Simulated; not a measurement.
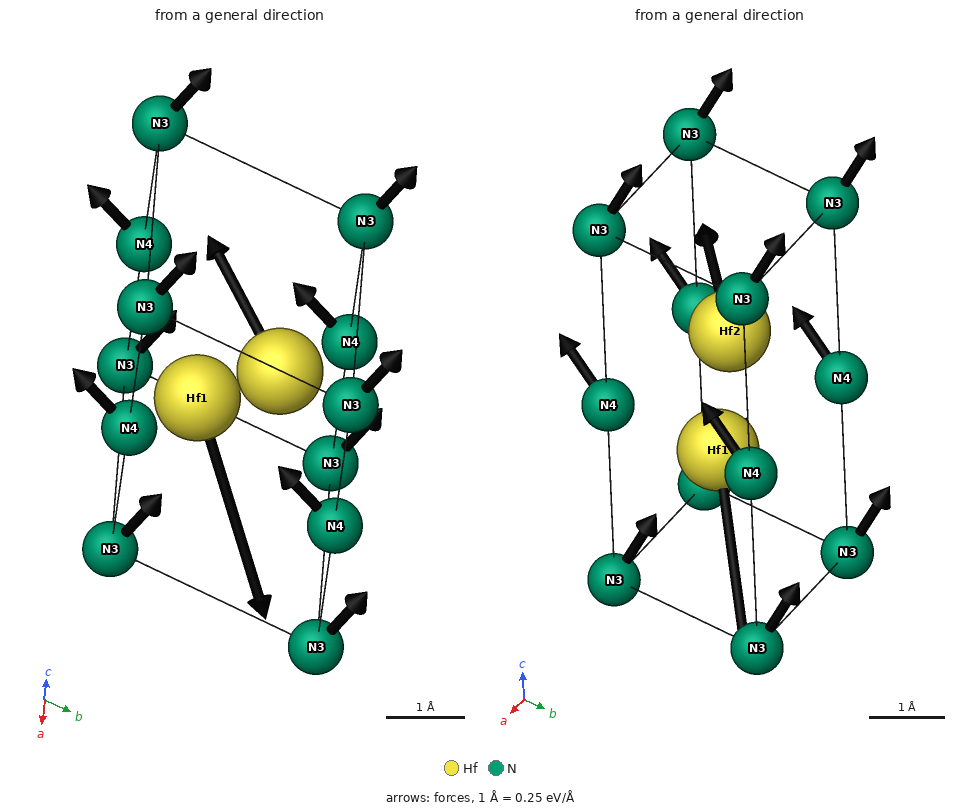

A spheres-only picture of a crystal structure, seen from two general directions. Atoms at the boundary of the cell (the run's own, in a reduced setting) (the box) are drawn once for each face, edge or corner they touch. The arrows are the computed forces on the atoms.

System: HfN. Setup: DFT r2SCAN, scalar-relativistic, plane waves, PAW; a basis cut at 500 eV, k-points about 0.20 Å⁻¹ apart, Gaussian smearing of 0.15 eV, no spin polarisation.

**Is the structure at a minimum of the energy?**

No. The atoms still feel forces of up to about 0.63 eV/Å, far above a usual threshold of 0.01 to 0.03 eV/Å.

**Identify the atom with the maximum force.**

Hf1, about 0.63 eV/Å.

**What is the mean force per element?**

Mean magnitudes: about Hf 0.5 eV/Å, N 0.21 eV/Å.

The initial geometry was a structure listed in the Materials Project. The cell was then strained or its atoms displaced on purpose. A calculation with the program used it as input.

The r2SCAN single point behind this (4 atoms in its input) needed 50 s of wall time on 2 threads of Intel Xeon Platinum 8375C (Ice Lake), with a peak memory of 1 GiB. The host was shared, so the time is rough. The program was a development build.
